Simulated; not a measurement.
System: zincblende ZnS, space group F-43m (No. 216), 2 atoms in the primitive cell; cubic a = 5.404 Å. The screening parameter of a hybrid of HSE form with 25 % short-range exact exchange is varied; a larger ω cuts the exact exchange off at shorter range. The program; built-in PAW, no spin polarisation, no spin-orbit coupling, 5×5×5 k mesh, 420 eV cutoff, Fermi-Dirac smearing of 0.05 eV.

At ω = 0.3 Å⁻¹ the lowest conduction level lies 3.13 eV (Γ) above the valence top at Γ.

How does this level move from ω = 0.1 Å⁻¹ to ω = 0.6 Å⁻¹?

Answer. Γ falls by 0.97 eV.

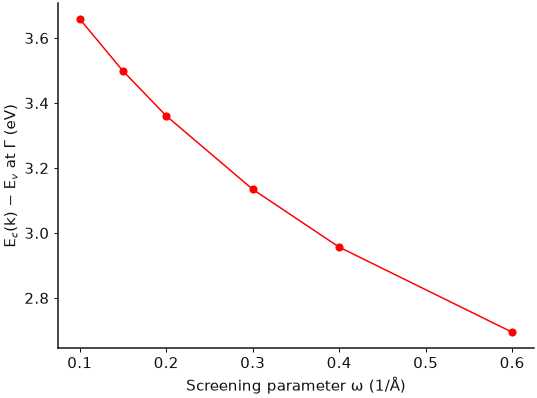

Lowest conduction level at Γ, counted from the valence-band top at Γ.

| screening | Γ (eV) |
| --- | --- |
| ω = 0.1 Å⁻¹ | 3.66 |
| ω = 0.15 Å⁻¹ | 3.50 |
| ω = 0.2 Å⁻¹ | 3.36 |
| ω = 0.3 Å⁻¹ | 3.13 |
| ω = 0.4 Å⁻¹ | 2.96 |
| ω = 0.6 Å⁻¹ | 2.69 |

The k mesh is thin for exact exchange. The PAW data sets were made with another functional.

Cost: 6 timed runs behind this (inputs of 2 atoms) needed 9.2 to 9.6 s of wall time each (median 9.4 s), on 2 threads of Intel Xeon Platinum 8488C (Sapphire Rapids). The hosts were shared, so the times are rough. The program was a development build.
